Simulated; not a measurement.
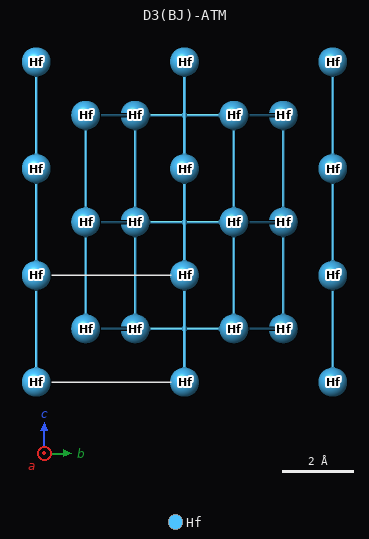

Solid Hf (set up in P6/mmm), relaxed (cell and atoms) with several dispersion corrections. The picture shows the result with D3(BJ)-ATM. A ball-and-stick model of the cell of the calculation, repeated 1 × 2 × 3 with one cell outlined, seen along the a axis.

Computed with an electronic-structure code: PBEsol, built-in PAW. Settings: plane-wave cutoff 420 eV; k-point mesh 6 × 6 × 9; occupations fermi-dirac; smearing width 0.05 eV; no spin polarisation; cell and atoms relaxed; force threshold 0.01 eV/Å.

```
dispersion correction  volume (Å³/atom)  a (Å)  c (Å)
               D3(BJ)                 ?      ?      ?
           D3(BJ)-ATM            20.765  4.867  3.037
                 none            21.406  4.917  3.067
                   D4            21.232  4.903  3.059
```

One row is withheld. What does the calculation give there?

Answer. With D3(BJ) the volume is the smallest of the series, below D3(BJ)-ATM (20.765). The calculation gives 20.659 Å³/atom (a = 4.859 Å, c = 3.032 Å). In order of volume: D3(BJ) < D3(BJ)-ATM < D4 < none; the spread is 3.6 %.

Each member starts from this one structure; whether another phase lies lower wasn't checked.

Timing: 4 timed runs behind this (inputs of 3 atoms) took 18 to 20 s of wall time each, on 2 threads of Arm Neoverse V2. Of these: PBEsol+D3(BJ) cell relaxation, 18 s; PBEsol cell relaxation, 20 s; PBEsol+D4 cell relaxation, 20 s. The times give a sense of scale, and aren't a controlled comparison. The hosts were shared with other jobs. The program was a development build.
